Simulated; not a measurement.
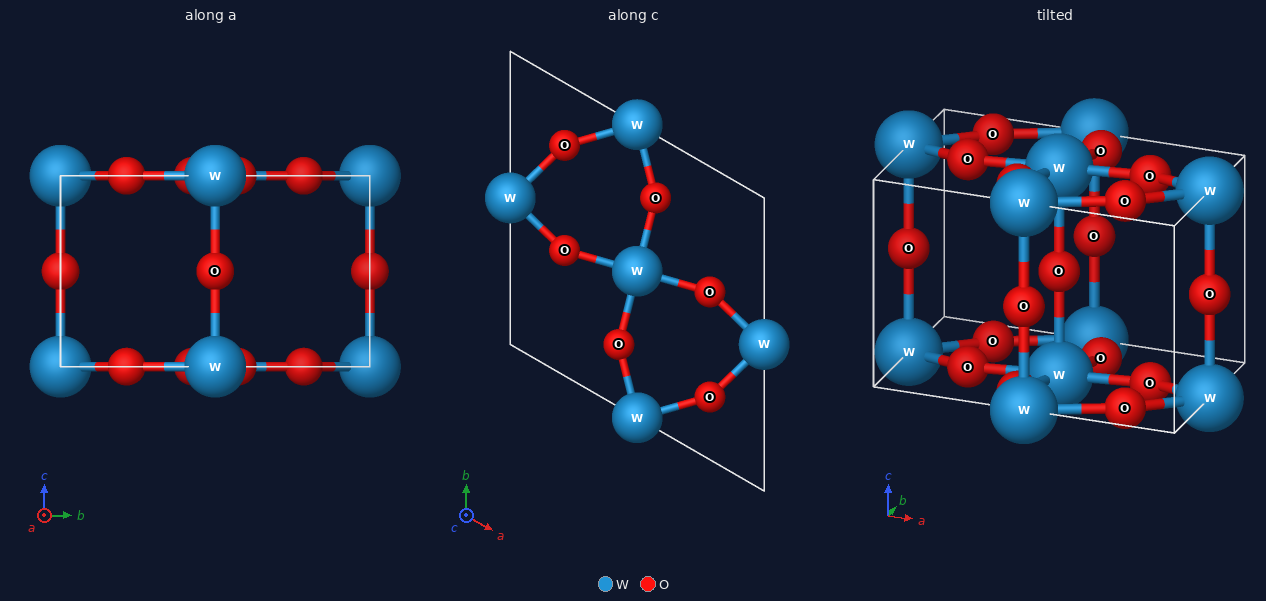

Crystal structure, ball-and-stick style, seen along the a axis, along the c axis and slightly off an axis. The frame is the conventional unit cell; atoms at its boundary are shown with their periodic copies.

A stick is drawn for O–W up to 2.40 Å (cut-off distances).

The composition is WO3.

### What are the neighbours of O?

Each O has two W.

### Does the bonding give isolated units, chains, sheets or a framework?

The bonds build a three-dimensional framework.

It goes back to a structure as deposited in the Crystallography Open Database. The cell was then strained or its atoms displaced on purpose. The atoms were relaxed in a fixed cell with DFT, PBE, plane-wave PAW, scalar-relativistic, frozen cores.

The run behind this (12 atoms in its input) needed 7.9 s of wall time on 4 threads of Intel Xeon Platinum 8488C (Sapphire Rapids), with a peak memory of 0.72 GiB. The host was shared, so the time is rough. The program was a development build.
